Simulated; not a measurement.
**LiNbO2: density, localisation and related maps**

```cif
data_structure
_symmetry_space_group_name_H-M 'P 1'
_symmetry_Int_Tables_number 1
_cell_length_a 2.9444
_cell_length_b 5.0999
_cell_length_c 10.6175
_cell_angle_alpha 90.000
_cell_angle_beta 90.000
_cell_angle_gamma 90.000
_cell_volume 159.44
loop_
_atom_site_label
_atom_site_type_symbol
_atom_site_fract_x
_atom_site_fract_y
_atom_site_fract_z
_atom_site_occupancy
Li1 Li 0.50000 0.47473 0.00000 1
Li2 Li 0.00000 0.97473 0.00000 1
Li3 Li 0.00000 0.02527 0.50000 1
Li4 Li 0.50000 0.52527 0.50000 1
Nb1 Nb 0.00000 0.33333 0.75000 1
Nb2 Nb 0.50000 0.83333 0.75000 1
Nb3 Nb 0.50000 0.16667 0.25000 1
Nb4 Nb 0.00000 0.66667 0.25000 1
O1 O 0.00000 0.33192 0.12378 1
O2 O 0.50000 0.83192 0.12378 1
O3 O 0.50000 0.16808 0.62378 1
O4 O 0.00000 0.66808 0.62378 1
O5 O 0.00000 0.33475 0.37622 1
O6 O 0.50000 0.83475 0.37622 1
O7 O 0.50000 0.16525 0.87622 1
O8 O 0.00000 0.66525 0.87622 1
```

Space group Cmc2₁; a point of a scan over the structure, not its minimum; changed on purpose from its base cell (mode 8 frozen in at -0.128 Å, equal normal strain along x, y and z +0.0083); not relaxed (largest force 0.3 eV/Å); computed pressure about −5 GPa in this cell; PAW files of the earlier set (soft_1).

Level of theory: DFT PBE, scalar-relativistic, plane waves, PAW.

The density is the valence pseudo-density of a PAW calculation; it isn't the true density close to the nuclei.

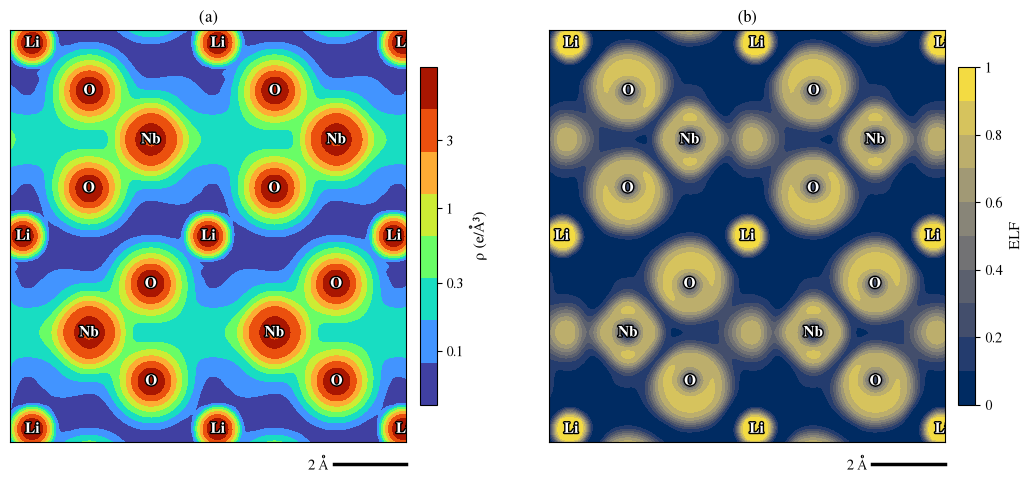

Figure 1. (a) valence pseudo-density; (b) ELF on the (100) plane of the conventional cell.

**What do the fields say about this system?**

The section cuts through Li, Nb and O sites. Li–O (2.05 Å): the density is about 0.28 e/Å³ at the midpoint; the ELF peaks at about 0.85 in the valence shell of O, 0.6 Å from its nucleus, and falls to about 0 next to Li; a closed-shell, largely ionic contact. Nb–O (2.16 Å): ρ is about 0.58 e/Å³ halfway; the ELF peaks at about 0.80 in the valence shell of O, 0.6 Å from its nucleus, and drops to about 0.15 between the two atoms (no localised pair shows between them). Li–O (2.25 Å): ρ is about 0.18 e/Å³ halfway; the ELF peaks at about 0.85 in the valence shell of O, 0.6 Å from its nucleus, and falls to about 0 next to Li: a closed-shell, largely ionic contact. Between the atoms the lowest density in this plane is 0.04 e/Å³. The ELF has a maximum of about 0.80 in the space between the atoms, on no atom or two-centre bond. The features right at Li and Nb lie inside the PAW spheres, where the map follows smoothed inner orbitals and isn't to be read closely.

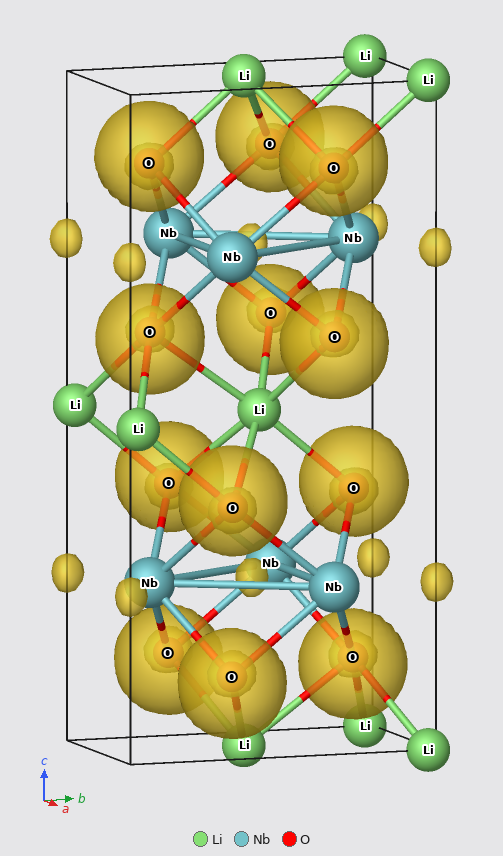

Figure 2. Isosurface of the ELF at 0.7 (yellow), seen slightly off an axis. Only the valence region is drawn (cores and ρ < 0.01 e/Å³ removed). Sticks mark near contacts.

**Where are the electrons localised?**

The ELF exceeds this value in eight regions wrapped around O (the valence shell of each) and four pockets between the atoms, centred on no nucleus (multi-centre or interstitial), counted in one cell of 16 atoms. Regions shared between cells count once.

**Metal or insulator at this level of theory?**

It is gapped, with a Kohn–Sham gap of 1.6 eV at the computed k-points, an upper bound to the gap of this method.

The PBE single point behind this (8 atoms in its input) took 23 s of wall time on 2 threads of Arm Neoverse V2, with a peak memory of 0.6 GiB. The command was `dft run input.yaml --threads 2 --pin off --max-ram 4096MiB --backend cpu --events-out ev --progress --plain --runs-dir out`. The host was shared, and the program was a development build.
